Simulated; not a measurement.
A series of calculations on ZrO2

Part 1: Vibrations

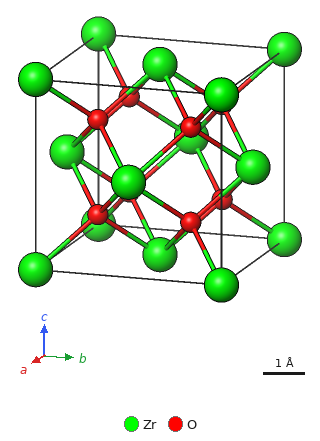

Normal modes of a crystal of ZrO$_{2}$ relaxed at 30 GPa, space group Fm-3m (No. 225), at the zone centre. Style: ball-and-stick. Shown: the conventional cell (4 times the calculation's cell), slightly off an axis. Lengths and directions refer to the drawn axes.

Theory: DFT PBEsol, scalar-relativistic, plane waves, PAW.

Input
```yaml
crystal:
  lattice:
    - [0.0, 2.4521049772, 2.4521049772]
    - [2.4521049772, 0.0, 2.4521049772]
    - [2.4521049772, 2.4521049772, 0.0]
  atoms:
    - { symbol: Zr, position: [0.0, 0.0, 0.0] }
    - { symbol: O, position: [0.25, 0.25, 0.25] }
    - { symbol: O, position: [0.75, 0.75, 0.75] }
basis:
  ecutwfc: 420
kpoints:
  mp_grid: { grid: [8, 8, 8] }
hamiltonian:
  xc: pbesol
scf:
  occupations: { method: fixed }
output:
  eigenvalues: true
phonons:
  method: dfpt
  dielectric: true
  rigid_motions: translations
  eigenvectors: true
```

Run as
```bash
dft run input.yaml --threads 1 --pin off --max-ram 1228MiB --backend cpu --events-out ev --progress --plain --runs-dir out
```

Frequencies are those without the non-analytic (LO–TO) term.

### Give the spectrum at this point.

The calculation's cell holds 3 atoms, so there are 6 optical modes, in 2 levels. The optical modes span T₁u + T₂g. No level is unstable.

| level | symmetry | frequency (cm⁻¹) | activity |
| --- | --- | --- | --- |
| 1 | T₁u | 349 | infrared-active |
| 2 | T₂g | 652 | Raman-active |

The modes drawn as arrows (one member of each degenerate set):

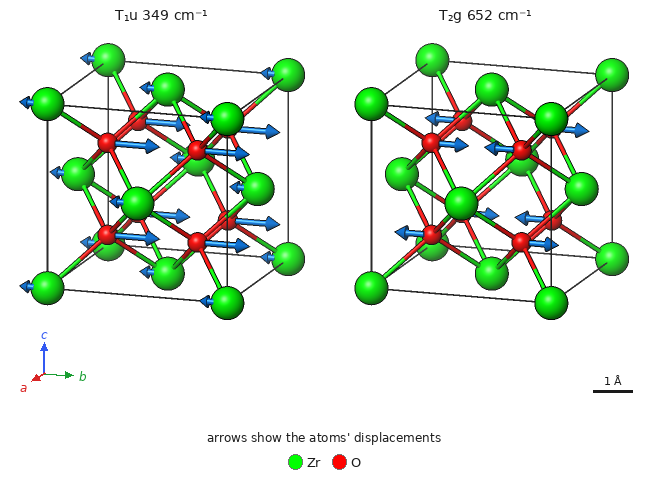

Part 2: One mode

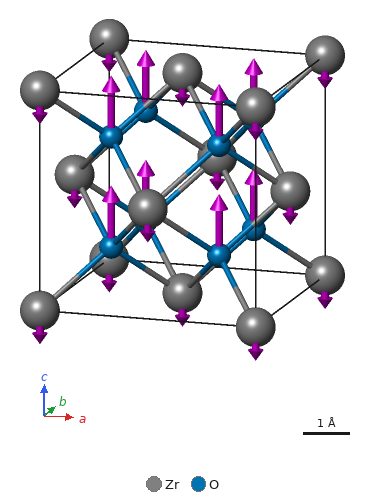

One vibrational mode of a crystal of ZrO2 relaxed at 9 GPa at the zone centre. The purple arrows are the displacements of the atoms (eigenvector over the root of the mass), of arbitrary overall length and sign. A ball-and-stick model of the conventional cell (4 times the calculation's cell), seen slightly off an axis. Lengths and directions refer to the drawn axes.

Method: DFT PBEsol, scalar-relativistic, plane waves, PAW. Settings: plane-wave cutoff 420 eV; k-point mesh 8 × 8 × 8; occupations fixed; target pressure 9 GPa; no spin polarisation.

Frequencies are those without the non-analytic (LO–TO) term.

Give the symmetry, activity and frequency of this mode.

Answer. This is the T₁u mode (triply degenerate; one member of the set is drawn) at 35.0 meV, the lowest optical level, infrared-active by symmetry. The O sublattice moves against the Zr sublattice, along c; the kinetic energy is shared as O 74 %, Zr 26 %. Its infrared intensity is 97 (D/Å)²/amu for the set. The value is the transverse one; the longitudinal partner lies at 676 cm⁻¹.

Part 3: Softest mode

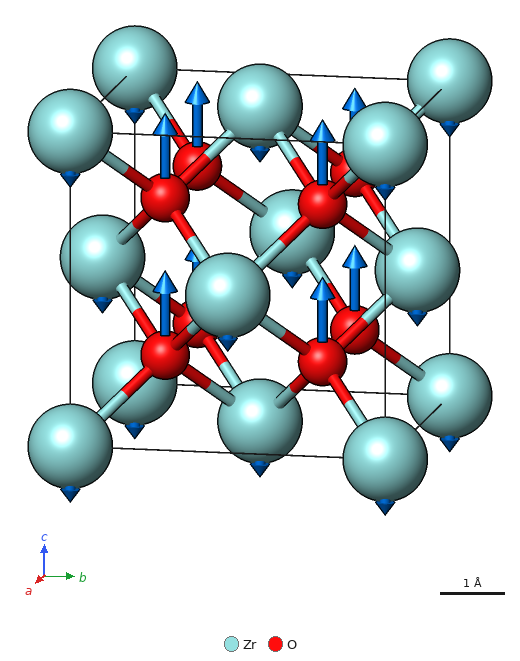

The lowest optical mode of a crystal of ZrO2 relaxed at 9 GPa, space group Fm-3m (No. 225), at the zone centre. The blue arrows are the displacements of the atoms (eigenvector over the root of the mass), of arbitrary overall length and sign. Style: ball-and-stick. Shown: the conventional cell (4 times the calculation's cell), slightly off an axis. Lengths and directions refer to the drawn axes.

Method: DFT PBE, scalar-relativistic, plane waves, PAW.

The input:
```yaml
crystal:
  lattice:
    - [0.0, 2.5279819575, 2.5279819575]
    - [2.5279819575, 0.0, 2.5279819575]
    - [2.5279819575, 2.5279819575, 0.0]
  atoms:
    - { symbol: Zr, position: [0.0, 0.0, 0.0] }
    - { symbol: O, position: [0.25, 0.25, 0.25] }
    - { symbol: O, position: [0.75, 0.75, 0.75] }
basis:
  ecutwfc: 420
kpoints:
  mp_grid: { grid: [8, 8, 8] }
hamiltonian:
  xc: pbe
scf:
  occupations: { method: fixed }
output:
  eigenvalues: true
phonons:
  method: dfpt
  dielectric: true
  rigid_motions: translations
  eigenvectors: true
```

Launched with:
```bash
dft run input.yaml --threads 1 --pin off --max-ram 1228MiB --backend cpu --events-out ev --progress --plain --runs-dir out
```

Frequencies are those without the non-analytic (LO–TO) term.

Question: Is this crystal at a minimum with respect to the drawn distortion?

Answer: Yes: this softest mode has a real frequency, and so have all others here. That speaks for this wave vector alone: the rest of the zone isn't judged here. This is the T₁u mode (triply degenerate; one member of the set is drawn) at 259 cm⁻¹, the lowest optical level, infrared-active by symmetry. The O sublattice moves against the Zr sublattice, along c; the kinetic energy is shared as O 74 %, Zr 26 %. Its infrared intensity is 97 (D/Å)²/amu for the set. The value is the transverse one; the longitudinal partner lies at 660 cm⁻¹.

Wall times: PBE phonon run, 41 s; PBEsol phonon run (2 runs), 41 to 82 s each. They ran on one thread of Arm Neoverse N1. Each time covers all that its run computed. The hosts were shared, so the times are rough. The program was a development build.
